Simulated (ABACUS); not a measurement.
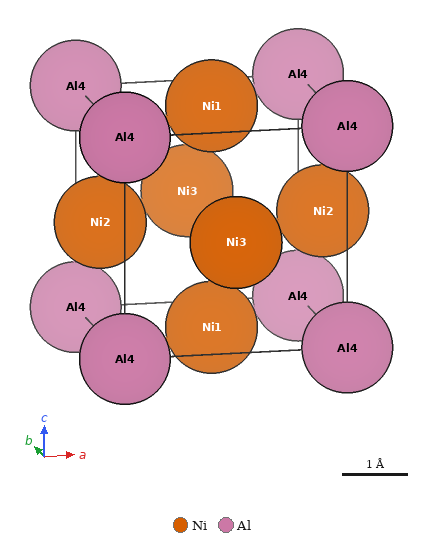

Figure 1. The structure (spheres-only view of the cell of the calculation, seen slightly off an axis; atoms are numbered from 1 in the order of the input). An atom can appear more than once, as a periodic image.

## Run report: AlNi$_{3}$, single-point calculation (part 1 of 4)

- system: AlNi$_{3}$ (Pm-3m, 4 atoms in the cell)
- method: Kohn-Sham DFT of a periodic cell, PBEsol, DFT+U, PseudoDojo NC SR 0.4.1 PBEsol standard, spin-polarised (ABACUS 3.10.1)

The structure derives from a Materials Project entry. It belongs to a series of runs on one base structure; here: hubbard_u = 2.

Output
```
ABACUS v3.10.1

               Atomic-orbital Based Ab-initio Computation at UStc

 ------------------------------------------------------------------------------------

 READING GENERAL INFORMATION
                           global_out_dir = OUT.AlNi3/
                           global_in_card = INPUT
                               pseudo_dir = ./
                              orbital_dir = ./
                                    DSIZE = 4
                                    GSIZE = 1

 READING UNITCELL INFORMATION
                                    ntype = 2
                  lattice constant (Bohr) = 1.88973
              lattice constant (Angstrom) = 1

 READING ATOM TYPE 1
                               atom label = Ni
                      L=0, number of zeta = 3
                      L=1, number of zeta = 2
                      L=2, number of zeta = 2
                      L=3, number of zeta = 1
             number of atom for this type = 3
               magnetization of element 1 = 1

 READING ATOM TYPE 2
                               atom label = Al
                      L=0, number of zeta = 2
                      L=1, number of zeta = 2
                      L=2, number of zeta = 1
             number of atom for this type = 1
               magnetization of element 2 = 0

                        TOTAL ATOM NUMBER = 4
DIRECT COORDINATES
    atom                   x                   y                   z     mag                  vx                  vy                  vz
taud_Ni1            0.5000000000        0.5000000000        0.0000000000  1.0000        0.0000000000        0.0000000000        0.0000000000
taud_Ni2            0.0000000000        0.5000000000        0.5000000000  1.0000        0.0000000000        0.0000000000        0.0000000000
taud_Ni3            0.5000000000        0.0000000000        0.5000000000  1.0000        0.0000000000        0.0000000000        0.0000000000
taud_Al1            0.0000000000        0.0000000000        0.0000000000  0.0000        0.0000000000        0.0000000000        0.0000000000

                          Volume (Bohr^3) = 295.09
                             Volume (A^3) = 43.7278

 Lattice vectors: (Cartesian coordinate: in unit of a_0)
             +3.52305                  +0                  +0
                   +0            +3.52305                  +0
                   +0                  +0            +3.52305
 Reciprocal vectors: (Cartesian coordinate: in unit of 2 pi/a_0)
            +0.283845                  -0                  +0
                   -0           +0.283845                  -0
                   +0                  -0           +0.283845
 The esolver type has been set to : ksdft_lcao

                PAO radial cut off (Bohr) = 7

 Read in pseudopotential file is Ni.upf
                     pseudopotential type = NC
          exchange-correlation functional = PBESOL
                 nonlocal core correction = 1
                        valence electrons = 18
                                     lmax = 2
                           number of zeta = 4
                     number of projectors = 6
                           L of projector = 0
                           L of projector = 0
                           L of projector = 1
                           L of projector = 1
                           L of projector = 2
                           L of projector = 2
                PAO radial cut off (Bohr) = 7

 Read in pseudopotential file is Al.upf
                     pseudopotential type = NC
          exchange-correlation functional = PBESOL
                 nonlocal core correction = 1
                        valence electrons = 3
                                     lmax = 2
                           number of zeta = 2
                     number of projectors = 6
                           L of projector = 0
                           L of projector = 0
                           L of projector = 1
                           L of projector = 1
                           L of projector = 2
                           L of projector = 2
     initial pseudo atomic orbital number = 34
 The readin total magnetization is 3

 SETUP THE ELECTRONS NUMBER
            electron number of element Ni = 18
      total electron number of element Ni = 54
            electron number of element Al = 3
      total electron number of element Al = 3
            AUTOSET number of electrons:  = 57
                           occupied bands = 29
                                   NLOCAL = 91
                                   NBANDS = 37
                                   NBANDS = 37
                                   NLOCAL = 91

%%%%%%%%%%%%%%%%%%%%%%%%%%%%%%%%%%%%%%%%%%%%%%%%%%%%%%%%%%%%%%%%%%%%%%%%%%%%%%%%%%%%%%%%%%%%%%%%%%%%%%%%%%
 Warning: the number of valence electrons in pseudopotential > 10 for Ni: [Ar] 3d8 4s2
 Pseudopotentials with additional electrons can yield (more) accurate outcomes, but may be less efficient.
 If you're confident that your chosen pseudopotential is appropriate, you can safely ignore this warning.
%%%%%%%%%%%%%%%%%%%%%%%%%%%%%%%%%%%%%%%%%%%%%%%%%%%%%%%%%%%%%%%%%%%%%%%%%%%%%%%%%%%%%%%%%%%%%%%%%%%%%%%%%%

 SETUP THE PLANE WAVE BASIS
 energy cutoff for charge/potential (unit:Ry) = 400
            fft grid for charge/potential = [ 45, 45, 45 ]
                        fft grid division = [ 3, 3, 3 ]
        big fft grid for charge/potential = [ 15, 15, 15 ]
                                     nbxx = 900
                                     nrxx = 24300

 SETUP PLANE WAVES FOR CHARGE/POTENTIAL
                    number of plane waves = 39847
                         number of sticks = 1413

 PARALLEL PW FOR CHARGE/POTENTIAL
     PROC   COLUMNS(POT)             PW
        1            354           9962
        2            354           9962
        3            353           9961
        4            352           9962
 --------------- sum -------------------
        4           1413          39847
                            number of |g| = 370
                                  max |g| = 36.1749
                                  min |g| = 0.0805677

----------- Double Check Mixing Parameters Begin ------------
mixing_type: broyden
mixing_beta: 0.2
mixing_gg0: 1
mixing_gg0_min: 0.1
mixing_beta_mag: 0.8
mixing_gg0_mag: 0
mixing_ndim: 8
----------- Double Check Mixing Parameters End ------------

 SETUP K-POINTS
                                    nspin = 2
                   Input type of k points = Monkhorst-Pack(Gamma)
                                   nkstot = 64
K-POINTS DIRECT COORDINATES
 KPOINTS    DIRECT_X    DIRECT_Y    DIRECT_Z  WEIGHT
       1  0.00000000  0.00000000  0.00000000  0.0156
       2  0.25000000  0.00000000  0.00000000  0.0156
       3  0.50000000  0.00000000  0.00000000  0.0156
       4  0.75000000  0.00000000  0.00000000  0.0156
       5  0.00000000  0.25000000  0.00000000  0.0156
       6  0.25000000  0.25000000  0.00000000  0.0156
       7  0.50000000  0.25000000  0.00000000  0.0156
       8  0.75000000  0.25000000  0.00000000  0.0156
       9  0.00000000  0.50000000  0.00000000  0.0156
      10  0.25000000  0.50000000  0.00000000  0.0156
      11  0.50000000  0.50000000  0.00000000  0.0156
      12  0.75000000  0.50000000  0.00000000  0.0156
      13  0.00000000  0.75000000  0.00000000  0.0156
      14  0.25000000  0.75000000  0.00000000  0.0156
      15  0.50000000  0.75000000  0.00000000  0.0156
      16  0.75000000  0.75000000  0.00000000  0.0156
      17  0.00000000  0.00000000  0.25000000  0.0156
      18  0.25000000  0.00000000  0.25000000  0.0156
      19  0.50000000  0.00000000  0.25000000  0.0156
      20  0.75000000  0.00000000  0.25000000  0.0156
      21  0.00000000  0.25000000  0.25000000  0.0156
      22  0.25000000  0.25000000  0.25000000  0.0156
      23  0.50000000  0.25000000  0.25000000  0.0156
      24  0.75000000  0.25000000  0.25000000  0.0156
      25  0.00000000  0.50000000  0.25000000  0.0156
      26  0.25000000  0.50000000  0.25000000  0.0156
      27  0.50000000  0.50000000  0.25000000  0.0156
      28  0.75000000  0.50000000  0.25000000  0.0156
      29  0.00000000  0.75000000  0.25000000  0.0156
      30  0.25000000  0.75000000  0.25000000  0.0156
[... 34 further k points ...]

           k-point number in this process = 64
       minimum distributed K point number = 64
                             nks(nspin=2) = 128
                          nkstot(nspin=2) = 128

[... K-POINTS CARTESIAN COORDINATES: 128 rows ...]

[... K-POINTS DIRECT COORDINATES: 128 rows ...]

 SETUP PLANE WAVES FOR WAVE FUNCTIONS
     energy cutoff for wavefunc (unit:Ry) = 100
              fft grid for wave functions = [ 45, 45, 45 ]
                    number of plane waves = 7075
                         number of sticks = 437

 PARALLEL PW FOR WAVE FUNCTIONS
     PROC   COLUMNS(POT)             PW
        1            110           1772
        2            109           1767
        3            109           1767
        4            109           1769
 --------------- sum -------------------
        4            437           7075

 SET NONLOCAL PSEUDOPOTENTIAL PROJECTORS
 SET NONLOCAL PSEUDOPOTENTIAL PROJECTORS
 max number of nonlocal projetors among all species is 6

 -------------------------------------------
 SELF-CONSISTENT
 -------------------------------------------

 SETUP SEARCHING RADIUS FOR PROGRAM TO SEARCH ADJACENT ATOMS
                  longest orb rcut (Bohr) = 8
   longest nonlocal projector rcut (Bohr) = 1.78
                     search radius (Bohr) = 19.6
              searching radius is (Bohr)) = 19.6
         searching radius unit is (Bohr)) = 1.89
                         PeriodicBoundary = 1
                        Radius(unit:lat0) = 10.4
                                   glayer = [ 4, 4, 4 ]
                             glayer_minus = [ 3, 3, 3 ]

Find the coordinate range of the input atom(unit:lat0).
                                  min_tau = [ -10.6, -10.6, -10.6 ]
                                  max_tau = [ 12.3, 12.3, 12.3 ]
                                BoxNumber = [ 7, 7, 7 ]

 SETUP EXTENDED REAL SPACE GRID FOR GRID INTEGRATION
                          real space grid = [ 45, 45, 45 ]
                 big cell numbers in grid = [ 15, 15, 15 ]
             meshcell numbers in big cell = [ 3, 3, 3 ]
                        extended fft grid = [ 19, 19, 19 ]
                dimension of extened grid = [ 54, 54, 54 ]
                            UnitCellTotal = 125
              Atom number in sub-FFT-grid = 4
    Local orbitals number in sub-FFT-grid = 91
                                ParaV.nnr = 141720
                                 init_chg = atomic

 LCAO ALGORITHM --------------- ION=   1  ELEC=   1--------------------------------
//=========================L(S)DA+U===========================//
atom_type=0  L=2  chi=0    U=2eV
Local occupation matrices
atoms  0
L  2
zeta  0
eigenvalues  0
  0.00000000  0.00000000  0.00000000  0.00000000  0.00000000  0.00000000
eigenvalues  1
  0.00000000  0.00000000  0.00000000  0.00000000  0.00000000  0.00000000
atomic mag: 0 0.00000000
atoms  1
L  2
zeta  0
eigenvalues  0
  0.00000000  0.00000000  0.00000000  0.00000000  0.00000000  0.00000000
eigenvalues  1
  0.00000000  0.00000000  0.00000000  0.00000000  0.00000000  0.00000000
atomic mag: 1 0.00000000
atoms  2
L  2
zeta  0
eigenvalues  0
  0.00000000  0.00000000  0.00000000  0.00000000  0.00000000  0.00000000
eigenvalues  1
  0.00000000  0.00000000  0.00000000  0.00000000  0.00000000  0.00000000
atomic mag: 2 0.00000000
//=======================================================//
          total magnetism (Bohr mag/cell) = 0.83690147
       absolute magnetism (Bohr mag/cell) = 1.12738687
                        nelec for spin up = 28.91845073
                      nelec for spin down = 28.08154927

 Density error is 0.044681444536
----------------------------------------------------------
     Energy           Rydberg                 eV
----------------------------------------------------------
 E_KohnSham     -1010.6643374250     -13750.7937543749
 E_Harris       -1002.6998181916     -13642.4309109695
 E_Fermi        1.2070370532         16.4225816205
----------------------------------------------------------

 LCAO ALGORITHM --------------- ION=   1  ELEC=   2--------------------------------
//=========================L(S)DA+U===========================//
atom_type=0  L=2  chi=0    U=2.000000eV
Local occupation matrices
atoms  0
L  2
zeta  0
eigenvalues  0
  0.91462360  0.86310041  0.86310041  0.87903231  0.89803130  4.41788802
eigenvalues  1
  0.89051528  0.75698525  0.75698525  0.81874112  0.86692991  4.09015680
atomic mag: 0 0.32773122
atoms  1
L  2
zeta  0
eigenvalues  0
  0.87903231  0.86310041  0.89803130  0.91462360  0.86310041  4.41788802
eigenvalues  1
  0.81874112  0.75698525  0.86692991  0.89051528  0.75698525  4.09015680
atomic mag: 1 0.32773122
atoms  2
L  2
zeta  0
eigenvalues  0
  0.87903231  0.89803130  0.86310041  0.91462360  0.86310041  4.41788802
eigenvalues  1
  0.81874112  0.86692991  0.75698525  0.89051528  0.75698525  4.09015680
atomic mag: 2 0.32773122
//=======================================================//
          total magnetism (Bohr mag/cell) = 0.59289162
       absolute magnetism (Bohr mag/cell) = 0.89288169
                        nelec for spin up = 28.79644581
                      nelec for spin down = 28.20355419

 Density error is 0.024355370955
----------------------------------------------------------
     Energy           Rydberg                 eV
----------------------------------------------------------
 E_KohnSham     -1010.3613671867     -13746.6716328092
 E_Harris       -1001.7210714944     -13629.1143789888
 E_Fermi        1.1849936096         16.1226651844
----------------------------------------------------------

 LCAO ALGORITHM --------------- ION=   1  ELEC=   3--------------------------------
//=========================L(S)DA+U===========================//
atom_type=0  L=2  chi=0    U=2.000000eV
Local occupation matrices
atoms  0
L  2
zeta  0
eigenvalues  0
  0.91138421  0.86769624  0.86769624  0.87823194  0.89264858  4.41765721
eigenvalues  1
  0.90151548  0.77290408  0.77290408  0.84218424  0.87591229  4.16542018
atomic mag: 0 0.25223703
atoms  1
L  2
zeta  0
eigenvalues  0
  0.87823194  0.86769624  0.89264858  0.91138421  0.86769624  4.41765721
eigenvalues  1
  0.84218424  0.77290408  0.87591229  0.90151548  0.77290408  4.16542018
atomic mag: 1 0.25223703
atoms  2
L  2
zeta  0
eigenvalues  0
  0.87823194  0.89264858  0.86769624  0.91138421  0.86769624  4.41765721
eigenvalues  1
  0.84218424  0.87591229  0.77290408  0.90151548  0.77290408  4.16542018
atomic mag: 2 0.25223703
//=======================================================//
          total magnetism (Bohr mag/cell) = 0.66440688
       absolute magnetism (Bohr mag/cell) = 0.86286416
                        nelec for spin up = 28.83220344
                      nelec for spin down = 28.16779656

 Density error is 0.014635864782
----------------------------------------------------------
     Energy           Rydberg                 eV
----------------------------------------------------------
 E_KohnSham     -1010.3748147420     -13746.8545961861
 E_Harris       -1012.2898996007     -13772.9106624180
 E_Fermi        1.2166211635         16.5529801311
----------------------------------------------------------

 LCAO ALGORITHM --------------- ION=   1  ELEC=   4--------------------------------
//=========================L(S)DA+U===========================//
atom_type=0  L=2  chi=0    U=2.000000eV
Local occupation matrices
atoms  0
L  2
zeta  0
eigenvalues  0
  0.90081439  0.84855749  0.84855749  0.86235017  0.87730577  4.33758531
eigenvalues  1
  0.89540389  0.74201505  0.74201505  0.82978470  0.86593326  4.07515195
atomic mag: 0 0.26243336
atoms  1
L  2
zeta  0
eigenvalues  0
  0.86235017  0.84855749  0.87730577  0.90081439  0.84855749  4.33758531
eigenvalues  1
  0.82978470  0.74201505  0.86593326  0.89540389  0.74201505  4.07515195
atomic mag: 1 0.26243336
atoms  2
L  2
zeta  0
eigenvalues  0
  0.86235017  0.87730577  0.84855749  0.90081439  0.84855749  4.33758531
eigenvalues  1
  0.82978470  0.86593326  0.74201505  0.89540389  0.74201505  4.07515195
atomic mag: 2 0.26243336
//=======================================================//
          total magnetism (Bohr mag/cell) = 0.70469640
       absolute magnetism (Bohr mag/cell) = 0.90098989
                        nelec for spin up = 28.85234820
                      nelec for spin down = 28.14765180

 Density error is 0.012059166332
----------------------------------------------------------
     Energy           Rydberg                 eV
----------------------------------------------------------
 E_KohnSham     -1010.3690309743     -13746.7759039890
 E_Harris       -1011.4201901973     -13761.0776589264
 E_Fermi        1.2154412073         16.5369260029
----------------------------------------------------------
```

Time and hardware: the PBEsol+U single point behind this (4 atoms in its input) took 66 s of wall time on 4 MPI ranks of Intel Xeon Platinum 8259CL (Skylake/Cascade Lake). The host was shared, so the time is rough.
